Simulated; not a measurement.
Al$_{17}$GaAs$_{18}$ (cell with a defect)

```
Ga Al As
1.0
     6.06248   -3.50017    6.64117
     0.00000    7.00035    6.64117
    -6.06248   -3.50017    6.64117
Ga Al As
1 17 18
Direct
  0.22270 0.22280 0.55634
  0.88885 0.55556 0.55587
  0.55548 0.22237 0.22249
  0.88899 0.22233 0.88910
  0.22224 0.55560 0.22245
  0.55550 0.88898 0.55584
  0.88870 0.88893 0.22237
  0.55544 0.55569 0.88911
  0.22216 0.88902 0.88915
  0.61146 0.27779 0.61121
  0.27756 0.61176 0.61116
  0.94422 0.27773 0.27793
  0.27768 0.27786 0.94508
  0.61107 0.61126 0.27802
  0.94417 0.94447 0.61109
  0.27746 0.94446 0.27791
  0.94438 0.61124 0.94470
  0.61112 0.94447 0.94482
  0.34774 0.34805 0.68137
  0.01360 0.68054 0.68070
  0.68025 0.34727 0.34729
  0.01371 0.34725 0.01395
  0.34706 0.68052 0.34723
  0.68024 0.01377 0.68075
  0.01357 0.01379 0.34723
  0.68036 0.68045 0.01396
  0.34704 0.01381 0.01393
  0.73598 0.40275 0.73636
  0.40260 0.73618 0.73626
  0.06888 0.40309 0.40250
  0.40275 0.40281 0.06962
  0.73600 0.73606 0.40287
  0.06880 0.06898 0.73653
  0.40294 0.06901 0.40248
  0.06920 0.73606 0.06962
  0.73595 0.06944 0.06955
```

Computed with an electronic-structure code, DFT PBE, scalar-relativistic, plane waves, PAW.

Question: Predict the valence pseudo-density and electron localisation function between the atoms.

Answer: Al–As (2.49 Å): ρ is about 0.46 e/Å³ halfway; the ELF peaks at about 0.90 between the atoms, as expected for a covalent bond.
Ga–As (2.49 Å): ρ is about 0.46 e/Å³ halfway; the ELF peaks at about 0.75 between the atoms; a shared electron pair.

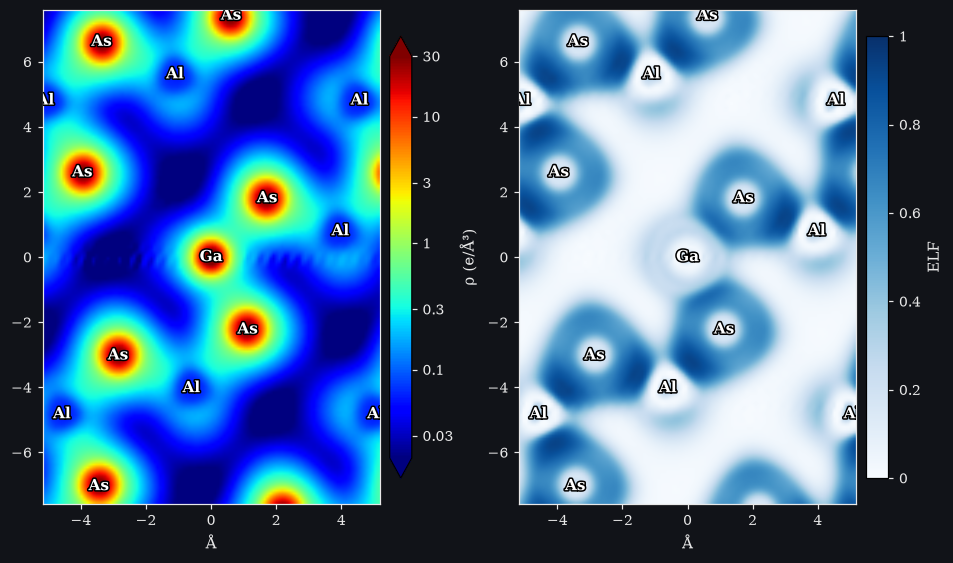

Computed valence pseudo-density and electron localisation function on the (11̄0) plane of the calculation cell, in this order. 

The density is the valence pseudo-density of a PAW calculation; it isn't the true density close to the nuclei.

The PBE relaxation behind this (36 atoms in its input) took 52 s on 4 threads of Intel Xeon 6975P-C (Granite Rapids), with a peak memory of 3.3 GiB. The command was `dft run input.yaml --threads 4 --pin off --max-ram 10240MiB --backend cpu --events-out ev --progress --plain --runs-dir out`. The host was shared, so the time is rough. The program was a development build.
